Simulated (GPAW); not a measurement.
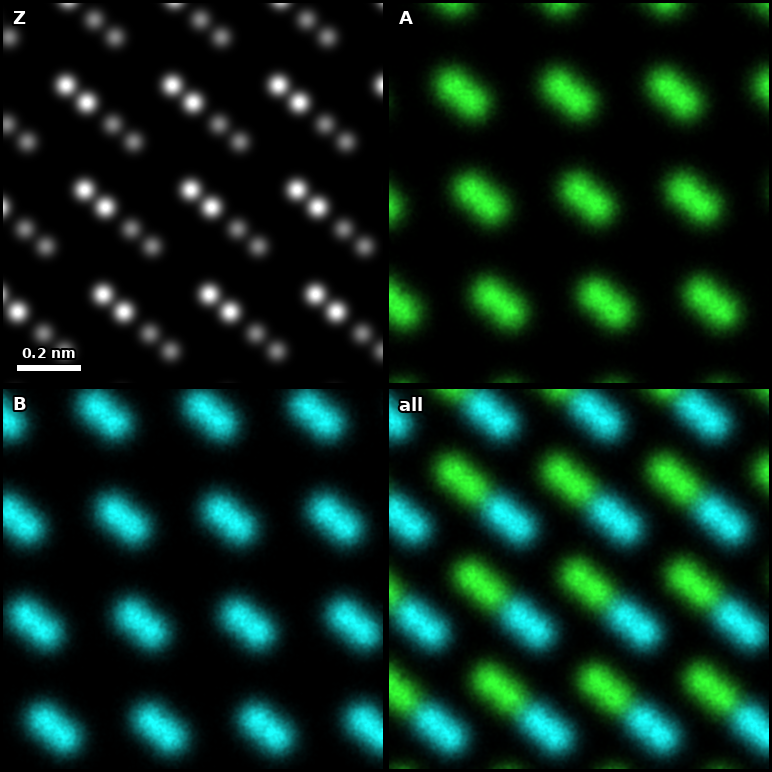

InAs (P6_3mc, No. 186) along [211]. Panel Z: Simulation: incoherent imaging, intensity Z^1.8 per atom, probe width 0.50 Å, thin sample. The other panels are simulated element maps (the number of atoms of one element along the beam, blurred by 0.9 Å, with counting noise; each on its own scale, no channelling); the last overlays them. Atomic positions: a cell listed in the Materials Project, as set up for an electronic-structure calculation.

```cif
data_structure
_symmetry_space_group_name_H-M 'P6_3mc'
_symmetry_Int_Tables_number 186
_cell_length_a 4.3114
_cell_length_b 4.3114
_cell_length_c 7.0888
_cell_angle_alpha 90.000
_cell_angle_beta 90.000
_cell_angle_gamma 120.000
_cell_volume 114.11
loop_
_atom_site_label
_atom_site_type_symbol
_atom_site_symmetry_multiplicity
_atom_site_Wyckoff_symbol
_atom_site_fract_x
_atom_site_fract_y
_atom_site_fract_z
_atom_site_occupancy
In1 In 2 b 0.33333 0.66667 0.00059 1
As1 As 2 b 0.33333 0.66667 0.37491 1
```

### Which element does each lettered map show?

A: In, B: As. The projected cell (3.35 × 3.35 Å, 100°) holds 4 columns: 2 of In and 2 of As. No column is shared by two of the mapped elements.

Time and hardware: the PBE single point behind this (4 atoms in its input) took 58 s (wall time) on one thread of Arm Neoverse V1. The host was shared with other jobs.
